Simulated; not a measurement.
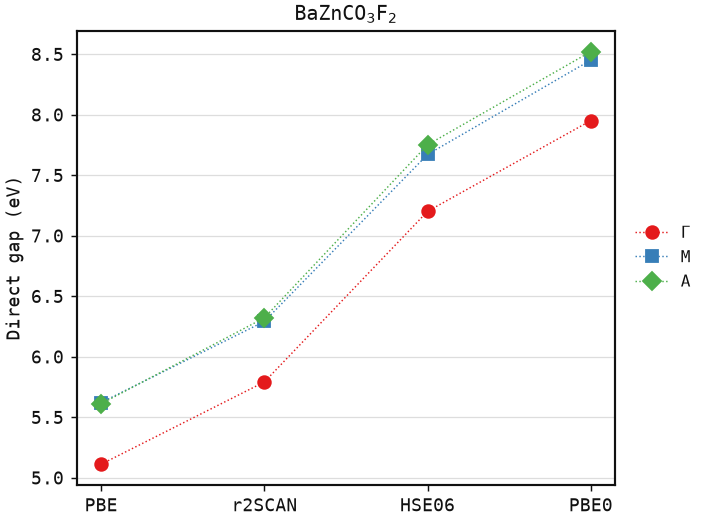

Direct gap at each named k point, by several methods on one cell of BaZnCO₃F₂, space group P6_3/m, 16 atoms in the cell, relaxed with r2SCAN; a = 4.852 Å, c = 9.812 Å (hexagonal axes). All runs are without spin-orbit coupling and carry no moments. The cell is at 5 GPa in PBE. In some of the methods the smallest gap is indirect or lies off these points.

> Does PBE0 open these direct gaps by one amount over PBE?

The shifts are +2.84 eV at Γ, +2.83 eV at M and +2.91 eV at A, and at points that aren't plotted +2.87 eV (L), +2.89 eV (K) and +2.89 eV (H): over the named points that both runs hold, a spread of 0.08 eV on a mean of 2.87 eV, so one shift describes them well.

> How do the methods rank at Γ?

From low to high: PBE 5.11, r2SCAN 5.79, HSE06 7.20, PBE0 7.95 eV.

```csv
method,program,Γ (eV),M (eV),A (eV)
PBE,unnamed code,5.11,5.62,5.61
r2SCAN,unnamed code,5.79,6.29,6.32
HSE06,unnamed code,7.20,7.67,7.75
PBE0,unnamed code,7.95,8.45,8.52
```

Settings. PBE: built-in PAW set, 6×6×4 k mesh, 420 eV cutoff, Fermi-Dirac smearing of 0.02 eV. r2SCAN: built-in PAW set, 6×6×4 k mesh, 500 eV cutoff, fixed occupations. HSE06: built-in PAW set, 6×6×2 k mesh, 420 eV cutoff, fixed occupations. PBE0: built-in PAW set, 6×6×2 k mesh, 420 eV cutoff, fixed occupations.

The cell comes from a database of computed structures, and whether it is the stable form of this composition wasn't checked. r2SCAN, HSE06 and PBE0: the PAW data sets were made with another functional. LDA, GGA and most meta-GGA functionals understate gaps. Over all k points computed the smallest gap is 7.15 eV in HSE06 and 7.90 eV in PBE0, from the valence top at M to the conduction bottom at Γ.

Wall-clock times with 16 atoms in the input: PBE band structure, 3.4 s; r2SCAN single point, 3.5 s; HSE06 single point, 2.1 min; PBE0 single point, 3 min. They ran on one NVIDIA H100 GPU, with 2 threads of AMD EPYC 7R13 (Zen 3). This isn't a like-for-like benchmark. The hosts were shared, so the times are rough. The program was a development build.
